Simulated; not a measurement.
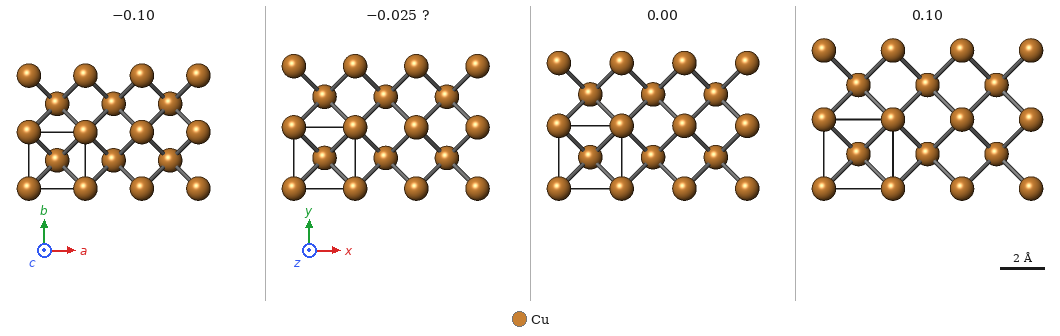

A scan of crystalline Cu (I4/mmm): the cell is strained equally along x and y, with the atoms kept at their fractional coordinates. x, y and z are the Cartesian axes of the input. The picture is a ball-and-stick view of the conventional cell (2 times the calculation's cell), repeated 3 × 2 × 2 with one cell outlined, seen along the c axis. Lengths and directions refer to the drawn axes.

Method: DFT LDA, scalar-relativistic, plane waves, PAW. Set-up: plane-wave cutoff 420 eV; k-point mesh 24 × 24 × 24; occupations gaussian; smearing width 0.15 eV; no spin polarisation. Energies (free energies at the smearing named) are counted from the cell as listed in its source, which wasn't relaxed.

```
 strain  ΔE (meV/atom)
−0.1000          184.9
−0.0750           69.5
−0.0500            6.9
−0.0250              ?
 0.0000            0.0
 0.0250           39.8
 0.0500          100.5
 0.0750          177.2
 0.0875          220.3
 0.1000          266.0
```

One row is withheld. What is its energy?

A straight line between the two neighbours gives 3.5 meV/atom. A cubic through the four nearest rows (−0.0750, −0.0500, 0.0000, 0.0250) gives, with Lagrange weights, (−0.1667)(69.5) + (0.6667)(6.9) + (0.6667)(0.0) + (−0.1667)(39.8) = −13.6 meV/atom. The calculation gives −13.4 meV/atom, so the cubic is 0.2 meV/atom too low and the straight line 16.9 meV/atom too high, as the curve bends upwards here.

The whole profile:

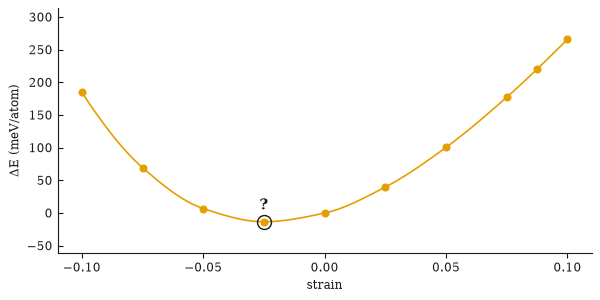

Time and hardware: 10 of the runs behind this (LDA single point) needed 15 to 17 s of wall time each (median 16 s), on one thread (processor not recorded). The program was a development build.
